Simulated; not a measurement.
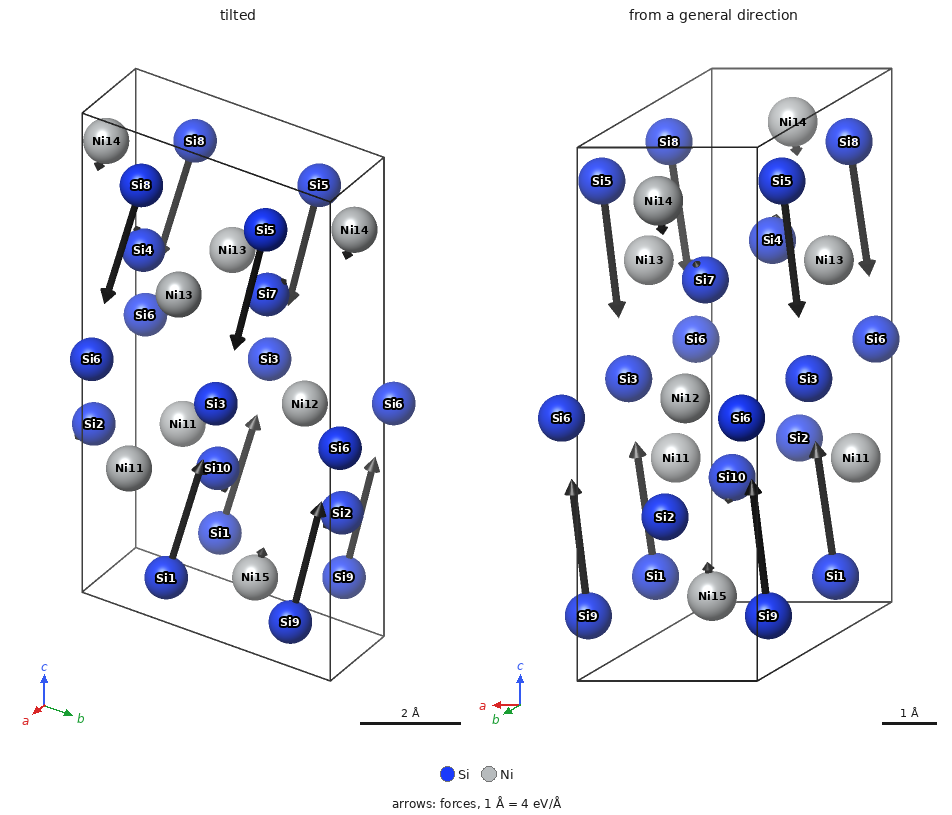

Spheres-only representation of a periodic structure, projected slightly off an axis and from a general direction. Thin lines show the cell (the run's own, in a reduced setting), with boundary atoms drawn in all their periodic places. The arrows are the computed forces on the atoms.

System: Si2Ni. Level of theory and settings: unnamed code, DFT PBEsol, scalar-relativistic, plane waves, PAW, E_cut = 420 eV, k-points about 0.14 Å⁻¹ apart, Gaussian smearing of 0.15 eV, no spin polarisation (a spin-restricted run, not always the ground state).

**Do the forces show a relaxed structure?**

No. The atoms still feel forces of up to about 8.9 eV/Å, far above a usual threshold of 0.01 to 0.03 eV/Å.

**Which atom is pushed hardest?**

Si1, Si5, Si8 and Si9, about 8.9 eV/Å.

Origin of the cell: a structure as deposited in the Crystallography Open Database. The cell was then strained or its atoms displaced on purpose. The program was used for an electronic-structure calculation on it.

Cost: the PBEsol single point behind this (15 atoms in its input) took 2.1 min of wall time on 2 threads of Intel Xeon Platinum 8259CL (Skylake/Cascade Lake), with a peak memory of 2.7 GiB. The host was shared, so the time is rough. The program was a development build.
